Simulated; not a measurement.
# Run report: TiSi15C16, geometry relaxation (part 2 of 2)

TiSi15C16 (defect cell, 32 atoms in the cell); DFT PBE, scalar-relativistic, plane waves, PAW, spin-polarised; cutoff 420 eV, 2×2×2 k-mesh, Gaussian smearing of 0.01 eV, collinear spins. The structure derives from a Materials Project entry. It belongs to a series of runs on one base structure; here: Ti on a Si site (b), charge +0, atoms relaxed at the host's cell, started again with a moment of 2 μB.

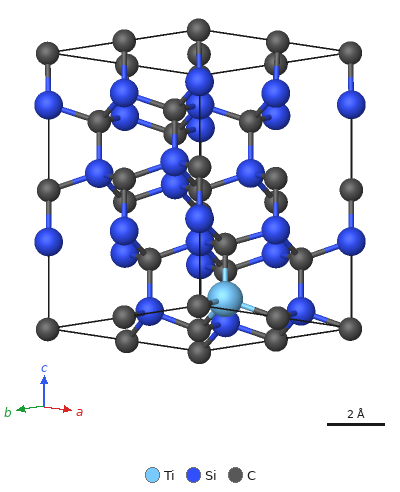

Figure 1. The geometry at step 2 of the log (ball-and-stick view of the cell of the calculation, seen at an oblique angle).

### Output, continued
```
--- Forces (eV/Å), atoms counted from 1 ---
  atom   1  Ti    -0.00028041     0.00003027     0.00437049
  atom   2  Si     0.00117791     0.00059085     0.00002369
  atom   3  Si    -0.00014889    -0.00114744     0.00062098
  atom   4  Si    -0.00139822     0.00047630     0.00063581
  atom   5  Si    -0.00019919     0.00027855    -0.00287441
  atom   6  Si     0.00018625    -0.00044687    -0.00301418
  atom   7  Si     0.00002687     0.00003390    -0.00305817
  atom   8  Si    -0.00027959    -0.00026446    -0.00122700
  atom   9  Si    -0.00081434    -0.00102382     0.00016591
  atom  10  Si     0.00034235     0.00042356    -0.00270588
  atom  11  Si     0.00105714    -0.00129056     0.00029216
  atom  12  Si    -0.00034440     0.00137090     0.00005737
  atom  13  Si    -0.00139141     0.00102739     0.00094606
  atom  14  Si    -0.00010377    -0.00158137     0.00115370
  atom  15  Si     0.00162107     0.00089683     0.00111196
  atom  16  Si    -0.00030318    -0.00004253     0.00298476
  atom  17  C     -0.00015946     0.00074653    -0.00188635
  atom  18  C     -0.00081771    -0.00044760    -0.00067646
  atom  19  C     -0.00028395     0.00135360    -0.00100371
  atom  20  C      0.00061566    -0.00095836    -0.00089274
  atom  21  C      0.00063841    -0.00051099     0.00235170
  atom  22  C      0.00011426     0.00105209     0.00250278
  atom  23  C     -0.00040833    -0.00052999     0.00281441
  atom  24  C      0.00023601     0.00013045     0.00140813
  atom  25  C     -0.00002536    -0.00084893    -0.00025780
  atom  26  C     -0.00065912     0.00060788    -0.00067355
  atom  27  C     -0.00016094    -0.00030450    -0.00029940
  atom  28  C      0.00063648     0.00053218    -0.00077016
  atom  29  C      0.00137462     0.00094768    -0.00111572
  atom  30  C      0.00025847     0.00011274     0.00152165
  atom  31  C     -0.00048055     0.00074722    -0.00119614
  atom  32  C     -0.00002662    -0.00196139    -0.00130005
  max |Σ_I F_I| component: 9.82e-6 eV/Å
--- Band table (eV; the first three rows and the last of 16) ---
  k-point 0 ↑: bands = ["-46.2068", "-22.5767", "-22.5766", "-22.5504", "-5.6436", "-4.5121", "-4.3520", "-2.3061", "-2.3060", "-2.2976", "-2.1458", "-1.8407", "-1.8406", "-1.6134", "-1.4496", "-1.4496", "-1.2817", "-0.7540", "-0.7539", "-0.7258", "1.1506", "1.2397", "1.2397", "1.2841", "1.5551", "1.5551", "2.3112", "2.6204", "2.6351", "2.6352", "3.0396", "3.0397", "4.8038", "4.8744", "4.8744", "4.9130", "5.3240", "5.5667", "5.5668", "5.6333", "6.3949", "6.5403", "6.5404", "6.9069", "7.1856", "7.1857", "7.2471", "7.2861", "7.3649", "7.3650", "7.5411", "7.7464", "7.7464", "8.0235", "8.0236", "8.3901", "8.3902", "8.5093", "8.5289", "8.5290", "8.5703", "8.7697", "8.7697", "9.0406", "9.0407", "9.3891", "9.5152", "9.5152", "11.4968", "11.4969", "11.6265", "11.8856", "11.8857", "11.9218", "12.5157", "12.5158", "13.6609", "13.6610", "13.7339", "14.0213", "14.0948", "14.0949", "14.8355", "14.8872", "14.8873", "14.9346", "15.2767", "15.5840", "15.5940", "15.5940", "15.9156", "16.1933", "16.2270", "16.2271", "16.6733", "16.6734", "16.6991", "17.0090", "17.1405", "17.1406", "17.2186"]
  k-point 1 ↑: bands = ["-46.2068", "-22.5767", "-22.5766", "-22.5504", "-5.4538", "-5.1932", "-3.1509", "-3.1059", "-2.2168", "-2.2026", "-2.2025", "-2.0568", "-2.0568", "-1.7909", "-1.1863", "-1.1863", "-1.0923", "-0.9687", "-0.9687", "-0.7861", "1.5527", "1.5527", "1.5890", "1.8400", "1.9449", "1.9449", "2.2620", "2.2621", "2.3086", "2.3087", "2.3551", "2.5121", "2.9053", "5.1563", "5.8439", "5.8439", "5.8531", "5.8990", "5.8990", "6.2487", "6.5812", "6.5812", "6.6062", "6.6481", "6.8936", "6.8937", "7.1245", "7.1245", "7.2293", "7.2294", "7.4060", "7.8080", "7.8674", "7.9759", "7.9759", "8.0711", "8.0934", "8.2521", "8.2521", "8.5160", "8.5160", "8.7193", "8.7195", "8.8572", "9.1722", "9.1722", "9.4586", "9.4587", "11.7253", "11.7254", "11.7954", "12.1651", "12.1652", "12.2342", "12.6662", "12.6663", "13.3847", "13.3848", "13.6071", "13.9902", "14.0853", "14.0854", "14.1331", "14.7804", "15.4417", "15.4418", "15.7193", "15.7984", "15.7985", "16.1765", "16.2169", "16.2170", "16.2415", "16.2712", "16.7040", "16.7041", "16.8091", "16.8091", "16.9153", "17.0153", "17.0154"]
  k-point 2 ↑: bands = ["-46.2068", "-22.5769", "-22.5767", "-22.5504", "-4.6728", "-4.5287", "-3.5482", "-3.5190", "-3.4556", "-3.2430", "-2.6947", "-2.5477", "-1.8230", "-1.7640", "-1.6539", "-1.5019", "-1.3594", "-0.9609", "-0.4528", "-0.4484", "1.9432", "2.2411", "2.4128", "2.4704", "2.5387", "2.7051", "2.7550", "3.6933", "3.7148", "4.0897", "4.3156", "4.3486", "4.4161", "4.4734", "4.5232", "4.6112", "4.8035", "4.9761", "5.0398", "5.3510", "5.3902", "5.8322", "5.9382", "6.0961", "6.2708", "6.3413", "6.5192", "6.5448", "6.8136", "6.9161", "7.0088", "7.0112", "7.1432", "7.3737", "7.4633", "7.4844", "7.5720", "7.6904", "7.8179", "7.9126", "8.0059", "8.2527", "8.6968", "8.7146", "8.8800", "8.9551", "8.9821", "9.2117", "12.0677", "12.2426", "12.4711", "12.6398", "13.0801", "13.4011", "13.4226", "13.7404", "13.9947", "14.0846", "14.2799", "14.3317", "14.5392", "14.7397", "15.4989", "15.5044", "15.5698", "15.8211", "15.9664", "16.1096", "16.3270", "16.4368", "16.5731", "17.0669", "17.1472", "17.2122", "17.2215", "17.3199", "17.4040", "17.5545", "17.6206", "17.6916", "17.8448"]
  k-point 7 ↓: bands = ["-46.2068", "-22.5769", "-22.5767", "-22.5504", "-4.4284", "-4.3927", "-4.3338", "-3.9949", "-2.5384", "-2.5364", "-2.4386", "-2.3309", "-2.2967", "-2.2399", "-2.1245", "-1.5969", "-0.9662", "-0.8201", "-0.7782", "-0.6738", "2.2421", "2.2935", "2.3857", "2.7063", "3.0622", "3.1060", "3.1349", "3.1628", "3.2517", "3.4149", "3.5319", "4.2441", "4.8725", "4.8742", "4.9617", "4.9916", "4.9965", "5.0304", "5.2418", "5.4177", "5.4406", "5.6089", "5.6888", "5.9874", "6.0073", "6.0692", "6.1212", "6.1579", "6.3376", "6.4180", "6.6090", "7.2610", "7.3570", "7.4004", "7.7698", "7.8823", "7.9274", "8.0654", "8.1080", "8.1315", "8.2249", "8.4080", "8.5107", "8.5237", "8.6449", "8.7200", "9.1621", "9.2611", "11.9385", "12.4841", "12.5214", "12.8218", "12.8821", "13.5250", "13.5607", "13.6529", "13.6997", "13.9748", "14.3306", "14.4037", "14.7654", "15.1215", "15.2347", "15.3188", "15.4314", "15.5482", "15.8653", "16.0071", "16.2174", "16.3502", "16.3988", "16.6785", "16.8019", "16.8987", "16.9842", "17.2982", "17.8138", "17.8470", "17.8817", "17.9607", "18.0163"]
--- Relaxed structure (2 steps of the walk, 2 accepted, 0 SCFs on fresh bases) ---
  F+E_penalty+E_count = -16056.34145519 eV   max|allowed force component| = 4.370e-3 eV/Å
  atoms:
    - { symbol: Ti, position: [0.3326518225000001, 0.166145969, 0.06440531790000001] }
    - { symbol: Si, position: [0.8326105586000001, 0.16605349069999992, 0.061641851300000015] }
    - { symbol: Si, position: [0.3327609966, 0.6662016756, 0.06164217380000001] }
    - { symbol: Si, position: [0.8326074587, 0.6661898568999999, 0.06164432310000002] }
    - { symbol: Si, position: [0.16577079260000002, 0.3330274033, 0.5615860314000001] }
    - { symbol: Si, position: [0.6664289234, 0.3330299417, 0.5615846968000001] }
    - { symbol: Si, position: [0.1657700396, 0.8323660384000002, 0.5615864331000001] }
    - { symbol: Si, position: [0.6659890735, 0.8328067025, 0.5619105203000001] }
    - { symbol: Si, position: [0.500085617, 0.5010026868999999, 0.31377801450000004] }
    - { symbol: Si, position: [0.9993295608, 0.4994791753999999, 0.31133910110000007] }
    - { symbol: Si, position: [0.5000890473000001, 0.9987108808000003, 0.31377939830000007] }
    - { symbol: Si, position: [0.9977995693000001, 0.9987086950000001, 0.31377794200000003] }
    - { symbol: Si, position: [0.5000346219, -0.0012179902000000742, 0.8096035996000001] }
    - { symbol: Si, position: [0.9979143615, -0.0012261832000000639, 0.8096060936000001] }
    - { symbol: Si, position: [0.5000339454, 0.5008973025, 0.8096053041000002] }
    - { symbol: Si, position: [0.9993289196, 0.49948046649999994, 0.8117173507000001] }
    - { symbol: C, position: [0.33266479800000004, 0.1661426608, 0.26211129690000007] }
    - { symbol: C, position: [0.8324114059000001, 0.16564262579999994, 0.25013304630000005] }
    - { symbol: C, position: [0.3331644995, 0.6663952697, 0.25013057000000005] }
    - { symbol: C, position: [0.8324035976, 0.6663878531, 0.25013240780000007] }
    - { symbol: C, position: [0.16570591070000001, 0.33310039450000006, 0.7495511583000001] }
    - { symbol: C, position: [0.6665726896, 0.3331087151, 0.7495503671000001] }
    - { symbol: C, position: [0.1657054827, 0.8322402063000001, 0.7495530955000002] }
    - { symbol: C, position: [0.6659935144000001, 0.8328188140000001, 0.7471543521000001] }
    - { symbol: C, position: [-0.0020608705, -0.0012196554, 0.5005344663000001] }
    - { symbol: C, position: [0.5000171472000001, -0.0012170499000000445, 0.5005333889000001] }
    - { symbol: C, position: [-0.0006778625, 0.4994723756000001, 0.49863026370000013] }
    - { symbol: C, position: [0.5000153542000001, 0.5008598459, 0.5005317348000001] }
    - { symbol: C, position: [0.5065379569, 0.5139067346999999, 0.9950162446000002] }
    - { symbol: C, position: [0.9993302182, 0.4994850542999999, 0.9996182970000003] }
    - { symbol: C, position: [0.506537497, 0.9922805713000001, 0.9950152227000002] }
    - { symbol: C, position: [0.9848905745000002, 0.9922619585000001, 0.9950160132000002] }
--- Löwdin populations: 32 sites ---
  site symbol       q [e]    m [muB]
     0     Ti     10.9367     0.0000
     1     Si      2.9579    -0.0000
     2     Si      2.9579    -0.0000
     3     Si      2.9579    -0.0000
     4     Si      2.9433     0.0000
     5     Si      2.9433     0.0000
     6     Si      2.9433     0.0000
     7     Si      2.9377    -0.0000
     8     Si      2.9375    -0.0000
     9     Si      2.9340     0.0000
    10     Si      2.9375    -0.0000
    11     Si      2.9375    -0.0000
    12     Si      2.9281    -0.0000
    13     Si      2.9281    -0.0000
    14     Si      2.9281    -0.0000
    15     Si      2.9293     0.0000
    16      C      4.9960     0.0000
    17      C      4.9916    -0.0000
    18      C      4.9916    -0.0000
    19      C      4.9916    -0.0000
    20      C      4.9902    -0.0000
    21      C      4.9902    -0.0000
    22      C      4.9902    -0.0000
    23      C      4.9894    -0.0000
    24      C      4.9811    -0.0000
    25      C      4.9811    -0.0000
    26      C      4.9780    -0.0000
    27      C      4.9811    -0.0000
    28      C      4.9648     0.0000
    29      C      4.9802    -0.0000
    30      C      4.9648     0.0000
    31      C      4.9648     0.0000
  spilling = 0.009080 (of n_electrons = 136.000000)
```

### Trajectory as extended XYZ (Å, eV, eV/Å), 2 frames, from step=1 to step=2
```
32
Lattice="3.0941 -5.3592 0.0000 -6.1882 0.0000 0.0000 0.0000 0.0000 -10.1293" Properties=species:S:1:pos:R:3:forces:R:3 step=1 energy=-16056.34145
Ti    0.0011   -1.7827   -0.6524   -0.0003   0.0000   0.0043
Si    1.5486   -4.4621   -0.6244    0.0013   0.0007   0.0002
Si   -3.0930   -1.7833   -0.6244   -0.0001  -0.0013   0.0008
Si   -1.5464   -4.4621   -0.6244   -0.0016   0.0006   0.0008
Si   -1.5479   -0.8884   -5.6885   -0.0002   0.0003  -0.0029
Si    0.0011   -3.5715   -5.6885    0.0002  -0.0004  -0.0030
Si   -4.6380   -0.8884   -5.6885    0.0000   0.0000  -0.0031
Si   -3.0930   -3.5692   -5.6918   -0.0003  -0.0003  -0.0013
Si   -1.5530   -2.6800   -3.1784   -0.0006  -0.0009   0.0002
Si    0.0011   -5.3556   -3.1537    0.0003   0.0004  -0.0027
Si   -4.6329   -2.6801   -3.1784    0.0008  -0.0012   0.0003
Si   -3.0929   -5.3474   -3.1784   -0.0003   0.0011   0.0001
Si    1.5547   -2.6798   -8.2007   -0.0013   0.0010   0.0008
Si    3.0953   -5.3480   -8.2008   -0.0001  -0.0015   0.0010
Si   -1.5525   -2.6798   -8.2008    0.0015   0.0009   0.0010
Si    0.0011   -5.3556   -8.2222   -0.0003   0.0000   0.0030
C     0.0012   -1.7828   -2.6550   -0.0002   0.0007  -0.0027
C     1.5505   -4.4610   -2.5337   -0.0008  -0.0005  -0.0007
C    -3.0930   -1.7855   -2.5337   -0.0003   0.0014  -0.0011
C    -1.5482   -4.4610   -2.5337    0.0006  -0.0010  -0.0010
C    -1.5486   -0.8880   -7.5925    0.0006  -0.0005   0.0024
C     0.0011   -3.5723   -7.5925    0.0001   0.0010   0.0026
C    -4.6374   -0.8880   -7.5925   -0.0004  -0.0005   0.0029
C    -3.0930   -3.5692   -7.5682    0.0002   0.0001   0.0015
C     0.0012    0.0110   -5.0701    0.0000  -0.0008  -0.0002
C     1.5546   -2.6797   -5.0701   -0.0007   0.0006  -0.0006
C    -3.0930    0.0036   -5.0508   -0.0002  -0.0003  -0.0003
C    -1.5523   -2.6797   -5.0701    0.0006   0.0005  -0.0007
C    -1.6129   -2.7146  -10.0789    0.0009   0.0007  -0.0009
C     0.0011   -5.3556  -10.1255    0.0003   0.0001   0.0015
C    -4.5732   -2.7146  -10.0788    0.0000   0.0005  -0.0010
C    -3.0930   -5.2782  -10.0789    0.0000  -0.0015  -0.0011
32
Lattice="3.0941 -5.3592 0.0000 -6.1882 0.0000 0.0000 0.0000 0.0000 -10.1293" Properties=species:S:1:pos:R:3:forces:R:3 step=2 energy=-16056.34145
Ti    0.0011   -1.7827   -0.6524   -0.0003   0.0000   0.0044
Si    1.5486   -4.4621   -0.6244    0.0012   0.0006   0.0000
Si   -3.0930   -1.7833   -0.6244   -0.0001  -0.0011   0.0006
Si   -1.5464   -4.4621   -0.6244   -0.0014   0.0005   0.0006
Si   -1.5479   -0.8884   -5.6885   -0.0002   0.0003  -0.0029
Si    0.0011   -3.5715   -5.6885    0.0002  -0.0004  -0.0030
Si   -4.6380   -0.8884   -5.6885    0.0000   0.0000  -0.0031
Si   -3.0930   -3.5692   -5.6918   -0.0003  -0.0003  -0.0012
Si   -1.5530   -2.6800   -3.1784   -0.0008  -0.0010   0.0002
Si    0.0011   -5.3556   -3.1537    0.0003   0.0004  -0.0027
Si   -4.6329   -2.6801   -3.1784    0.0011  -0.0013   0.0003
Si   -3.0929   -5.3474   -3.1784   -0.0003   0.0014   0.0001
Si    1.5547   -2.6798   -8.2007   -0.0014   0.0010   0.0009
Si    3.0953   -5.3480   -8.2008   -0.0001  -0.0016   0.0012
Si   -1.5525   -2.6798   -8.2008    0.0016   0.0009   0.0011
Si    0.0011   -5.3556   -8.2222   -0.0003   0.0000   0.0030
C     0.0012   -1.7828   -2.6550   -0.0002   0.0007  -0.0019
C     1.5505   -4.4610   -2.5337   -0.0008  -0.0004  -0.0007
C    -3.0930   -1.7855   -2.5337   -0.0003   0.0014  -0.0010
C    -1.5482   -4.4610   -2.5337    0.0006  -0.0010  -0.0009
C    -1.5486   -0.8880   -7.5925    0.0006  -0.0005   0.0024
C     0.0011   -3.5723   -7.5925    0.0001   0.0011   0.0025
C    -4.6374   -0.8880   -7.5925   -0.0004  -0.0005   0.0028
C    -3.0930   -3.5692   -7.5682    0.0002   0.0001   0.0014
C     0.0012    0.0110   -5.0701    0.0000  -0.0008  -0.0003
C     1.5546   -2.6797   -5.0701   -0.0007   0.0006  -0.0007
C    -3.0930    0.0036   -5.0508   -0.0002  -0.0003  -0.0003
C    -1.5523   -2.6797   -5.0701    0.0006   0.0005  -0.0008
C    -1.6129   -2.7146  -10.0789    0.0014   0.0009  -0.0011
C     0.0011   -5.3556  -10.1255    0.0003   0.0001   0.0015
C    -4.5732   -2.7146  -10.0788   -0.0005   0.0007  -0.0012
C    -3.0930   -5.2782  -10.0789    0.0000  -0.0020  -0.0013
```

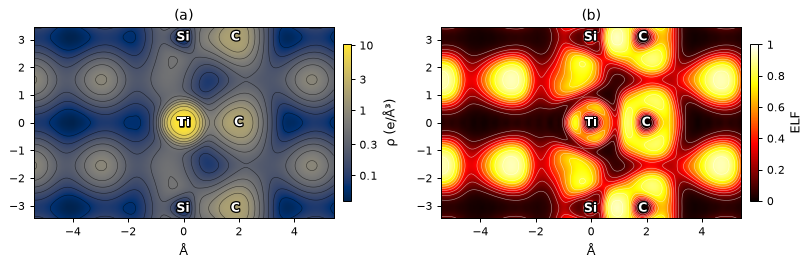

Figure 2. (a) valence electron density; (b) ELF on the (11̄0) plane of the calculation cell. Atoms in the plane: Ti, Si and C. Ti–C (2.00 Å): the density is about 0.78 e/Å³ at the midpoint; the ELF is about 0.45 at the midpoint. Away from the nuclei the density in this plane falls to 0.04 e/Å³ at its lowest. The strong features right at Ti lie inside the PAW spheres (semicore, d or f shells) and say nothing about bonding. In a PAW calculation such maps are meaningful between the atoms, not at the nuclei.

Time and hardware: the PBE relaxation behind this (32 atoms in its input) needed 11 s (wall time) on 4 threads of AMD EPYC 9R45 (Zen 5), with a peak memory of 1.4 GiB. Command: `dft run input.yaml --threads 4 --pin off --max-ram 8192MiB --backend cpu --events-out ev --progress --plain --runs-dir out`. The machine was shared with other jobs. The program was a development build.
